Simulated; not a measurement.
A series of calculations on HfH2

### Relaxation

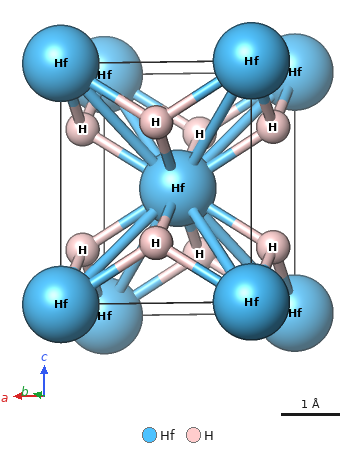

Solid HfH$_{2}$ (set up in I4/mmm), before the relaxation. A ball-and-stick model of the conventional cell (2 times the calculation's cell), seen from a free direction. Lengths and directions refer to the drawn axes.

Case: volume × 0.94, shape and atoms relaxed.

Computed with an electronic-structure code, DFT r2SCAN, scalar-relativistic, plane waves, PAW.

Input file:
```yaml
crystal:
  lattice:
    - [-1.7006083395, 1.7006083395, 2.1008849456]
    - [1.7006083395, -1.7006083395, 2.1008849456]
    - [1.7006083395, 1.7006083395, -2.1008849456]
  atoms:
    - { symbol: Hf, position: [0.0, 0.0, 0.0] }
    - { symbol: H, position: [0.75, 0.25, 0.5] }
    - { symbol: H, position: [0.25, 0.75, 0.5] }
basis:
  ecutwfc: 500
kpoints:
  mp_grid: { grid: [16, 16, 16] }
hamiltonian:
  xc: r2scan
scf:
  occupations: { method: gaussian, width: 0.1 }
output:
  forces: true
  stress: true
  eigenvalues: true
relax:
  adjacent_minimum: "off"
  f_tol: 0.01
  max_steps: 30
  cell: { stress_tol: 0.1, fix: [volume] }
```

Launched with:
```bash
dft run input.yaml --threads 1 --pin off --max-ram 2560MiB --backend cpu --events-out ev --progress --plain --runs-dir out
```

Predict the outcome.

Answer. The energy falls by 0.2 meV per cell of the calculation in 1 accepted move (2 points after the start). All forces vanish by symmetry, so only the cell relaxes. Pressure: 10.73 GPa at the start and 10.59 GPa at the end. The SCF was repeated once at an unchanged geometry on a basis and grid sized afresh for the cell, which shifted the energy by less than 0.05 meV per cell of the calculation at most. The atoms keep their places relative to the cell (all moves are under 0.005 Å). The drawn cell changes at constant volume: a = b 3.401 → 3.412 Å (+0.3 %), c 4.202 → 4.176 Å (−0.6 %). Some distances before and after: Hf1–Hf1 3.401 → 3.412 Å. The space group stays I4/mmm (No. 139).

### Relaxation

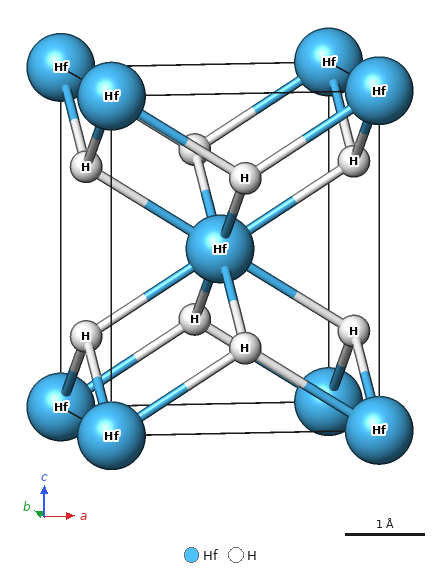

Crystalline HfH$_{2}$ (set up in I4/mmm), before the relaxation. Style: ball-and-stick. Shown: the conventional cell (2 times the calculation's cell), slightly off an axis. Lengths and directions refer to the drawn axes.

Computed with DFT r2SCAN, scalar-relativistic, plane waves, PAW.

Input file:
```yaml
crystal:
  lattice:
    - [-1.739, 1.739, 2.1805]
    - [1.739, -1.739, 2.1805]
    - [1.739, 1.739, -2.1805]
  atoms:
    - { symbol: Hf, position: [0.0, 0.0, 0.0] }
    - { symbol: H, position: [0.75, 0.25, 0.5] }
    - { symbol: H, position: [0.25, 0.75, 0.5] }
basis:
  ecutwfc: 500
kpoints:
  mp_grid: { grid: [16, 16, 16] }
hamiltonian:
  xc: r2scan
scf:
  occupations: { method: gaussian, width: 0.1 }
output:
  forces: true
  stress: true
  eigenvalues: true
  write_density: true
  write_potential: true
  elf: true
  volumetric_format: npy
relax:
  adjacent_minimum: "off"
  f_tol: 0.005
  max_steps: 80
  cell: { stress_tol: 0.05 }
```

Run as
```bash
dft run input.yaml --threads 1 --pin off --max-ram 2560MiB --backend cpu --events-out ev --progress --plain --runs-dir out
```

> What does the optimiser find from here?

The energy falls by 1.7 meV per atom in 2 accepted moves (4 points after the start). All forces vanish by symmetry, so only the cell relaxes. The pressure goes from −2.88 to 0.01 GPa. The line search rejected the trial step at point 1 of the run, counted from 0. The SCF was repeated once at an unchanged geometry on a basis and grid sized afresh for the cell, which shifted the energy by less than 0.05 meV per atom at most. No atom moves by more than 0.005 Å relative to the cell. The drawn cell changes as follows: a = b 3.478 → 3.465 Å (−0.4 %), c 4.361 → 4.307 Å (−1.2 %); the volume changes by −2.0 %. Some distances before and after: Hf1–Hf1 3.287 → 3.262 Å, Hf1–Hf1 (another image) 3.478 → 3.465 Å, Hf1–H2 2.053 → 2.040 Å. The space group stays I4/mmm (No. 139). The run took 110 s on 1 thread of Arm Neoverse V1, with other jobs on the host, peak memory 0.54 GiB.

After the run, drawn alike:

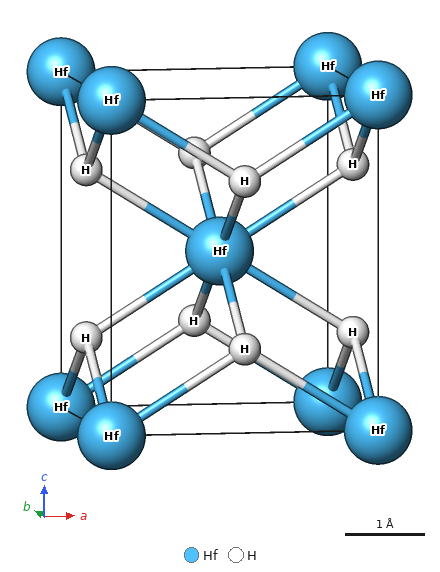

### Scan

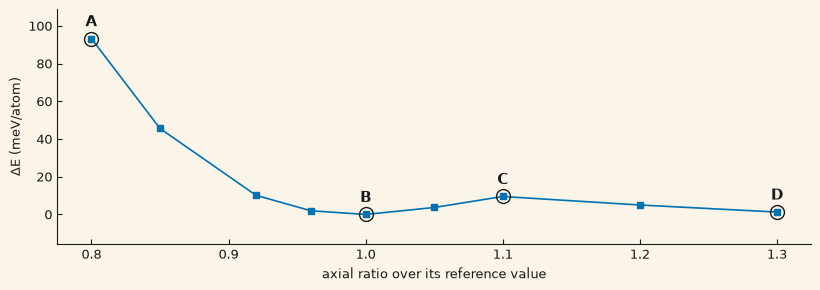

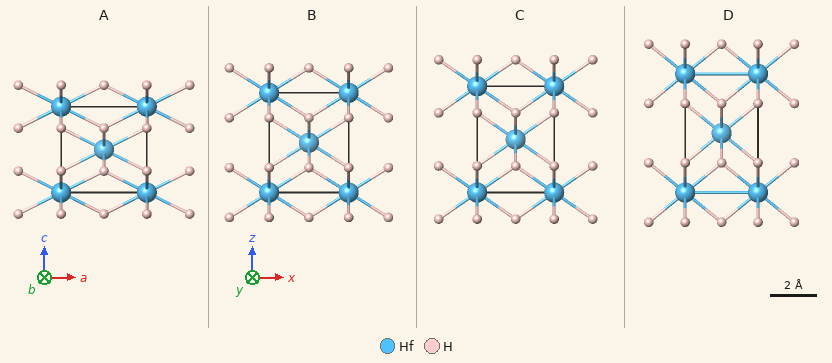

Crystalline HfH2 (I4/mmm): the ratio of the cell's length along z to its lengths across, counted as 1 for the reference, is changed at fixed volume (a c/a path), with the atoms kept at their fractional coordinates. x, y and z are the Cartesian axes of the input. The lettered frames are marked on the plot. Style: ball-and-stick. Shown: the conventional cell (2 times the calculation's cell), along the b axis. Lengths and directions refer to the drawn axes.

Level of theory: DFT r2SCAN, scalar-relativistic, plane waves, PAW. (plane-wave cutoff 500 eV; k-point mesh 22 × 22 × 22; occupations gaussian; smearing width 0.15 eV; no spin polarisation). Energies (free energies at the smearing named) are counted from the cell as listed in its source, which wasn't relaxed.

> Read off the main features of the energy profile.

The lowest computed point lies at the relative ratio 1.00 (0.0 meV/atom). A local maximum lies at 1.10 (9.5 meV/atom). At the ends of the scan the energy is 93.3 meV/atom (0.80) and 1.3 meV/atom (1.30). The unrelaxed reference is under a pressure of −2.9 GPa. The distortion keeps the space group I4/mmm. At the relative ratio 1.30 the cell of the drawing goes a 3.478 → 3.187 Å, b 3.478 → 3.187 Å, c 4.361 → 5.195 Å.
